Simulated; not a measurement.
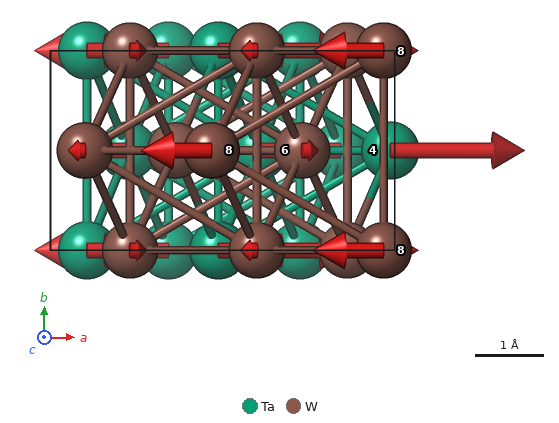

This is a relaxation of an interface cell of composition TaW. The starting structure is drawn; red arrows show the displacements (the part carried along by the change of the cell is left out), magnified 2 times.

The picture is a ball-and-stick view of the conventional cell (2 times the calculation's cell), seen along the c axis. Lengths and directions refer to the drawn axes.

Case: coherent stack.

Method: DFT PBEsol, scalar-relativistic, plane waves, PAW.

Input file:
```yaml
crystal:
  lattice:
    - [2.9525883343, 0.0, 0.0]
    - [-1.4762941672, 2.5570165044, 0.0]
    - [11.6842983496, 6.7459327974, 18.1147857564]
  atoms:
    - { symbol: Ta, position: [0.5210284752, 0.2605142376, 0.0276017617] }
    - { symbol: Ta, position: [0.4854923644, 0.2427461822, 0.160685217] }
    - { symbol: Ta, position: [0.4499562537, 0.2249781268, 0.2937686722] }
    - { symbol: Ta, position: [0.4144201429, 0.2072100715, 0.4268521275] }
    - { symbol: W, position: [0.4144201429, 0.2072100715, 0.5518521275] }
    - { symbol: W, position: [0.4499562537, 0.2249781268, 0.6687686722] }
    - { symbol: W, position: [0.4854923644, 0.2427461822, 0.785685217] }
    - { symbol: W, position: [0.5210284752, 0.2605142376, 0.9026017617] }
basis:
  ecutwfc: 420
kpoints:
  mp_grid: { grid: [12, 12, 2] }
hamiltonian:
  xc: pbesol
scf:
  occupations: { method: gaussian, width: 0.1 }
output:
  forces: true
  stress: true
  eigenvalues: true
  populations: true
relax:
  adjacent_minimum: "off"
  f_tol: 0.02
  max_steps: 70
  cell: { fix: [a, b, gamma], stress_tol: 0.15 }
```

### Which element moves most?

Tantalum: up to 1.01 Å, against 0.53 Å for tungsten.

### What did the optimiser do to the structure, and how much energy did it gain?

Over 12 accepted moves (15 points after the start) the energy falls by 0.320 eV per cell of the calculation. Largest force component: 0.33 eV/Å at the start, 0.015 eV/Å at the end. Pressure: 0.14 GPa at the start and −2.28 GPa at the end. The line search rejected the trial steps at points 1, 12 of the run, counted from 0. At 1 point the geometry stayed and the basis and grid were re-selected for the new cell (energy shift of 0.7 meV per cell of the calculation at most each time). The largest moves relative to the cell, 1.01 Å, are those of Ta1 and Ta4. Ta1 goes along −a. By element the largest moves are Ta 1.01 Å, W 0.53 Å. The volume changes by +0.5 %, with a unchanged at 5.114 Å, b unchanged at 2.953 Å, c 18.209 → 18.224 Å (+0.1 %), β 95.8° → 91.9°. Among the contacts that change: Ta1–Ta2 2.953 → 3.485 Å, Ta2–Ta3 2.953 → 2.792 Å, Ta1–W8 2.840 → 2.985 Å, Ta1–Ta2 (another image) 2.953 → 2.812 Å. The run took about 13 core-minutes on a shared host.
